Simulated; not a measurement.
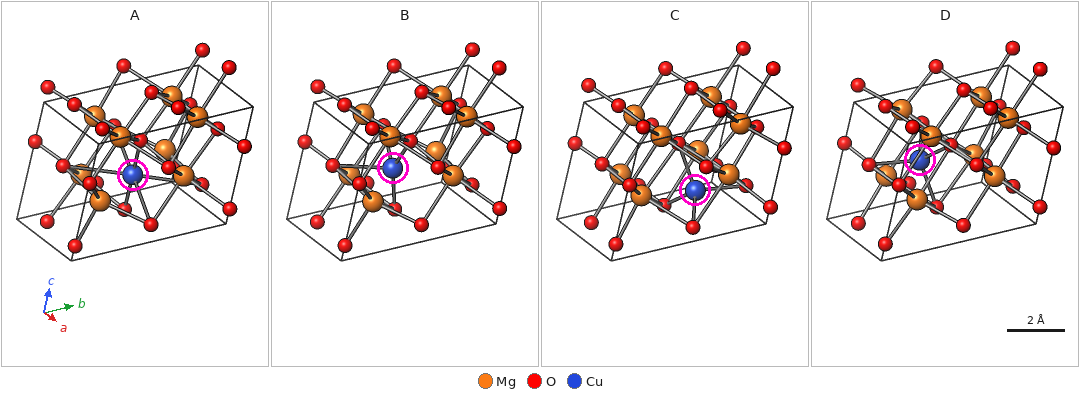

4 geometries from a converged minimum-energy path of MgO with an interstitial Cu (17 atoms in the cell, charge +1), shuffled. The picture is a ball-and-stick view of the reduced simulation cell (origin moved), seen slightly off an axis. The moving atom is ringed, with any periodic copies. Lengths and directions refer to the drawn axes. Bonds to atoms that aren't drawn are left out.

The calculation used an electronic-structure code, DFT PBE, scalar-relativistic, plane waves, PAW. Set-up: plane-wave cutoff 420 eV; k-point mesh 2 × 2 × 2; Gaussian smearing 0.02 eV; 3 movable images; climbing image; force threshold 0.05 eV/Å; iteration limit 57; starting path by image-dependent pair potential.

Question: Which of them lies highest in energy?

Answer: A. In order along the path, whose images run from 0 to 4: C (image 0, 0.00 eV), A (image 2, +0.80 eV), B (image 3, +0.44 eV), D (image 4, 0.00 eV). The Cu atom travels furthest, 2.08 Å from end to end, along [−1 −1 1], on a straight line. At the highest image its nearest neighbour (O) is 1.72 Å away, against 1.90 Å at the start, and the surrounding atoms stand up to 0.24 Å off the mean of their end positions.

Limits of the set-up: the periodic images lie only 5.9 Å apart, so the values are limited by the cell's size; the cell is charged, on a uniform background, and energies carry no finite-size correction.

The run took 6.2 min on 1 thread of Arm Neoverse V2, on a shared host, peak memory 0.61 GiB.

PAW datasets: the set soft_1.
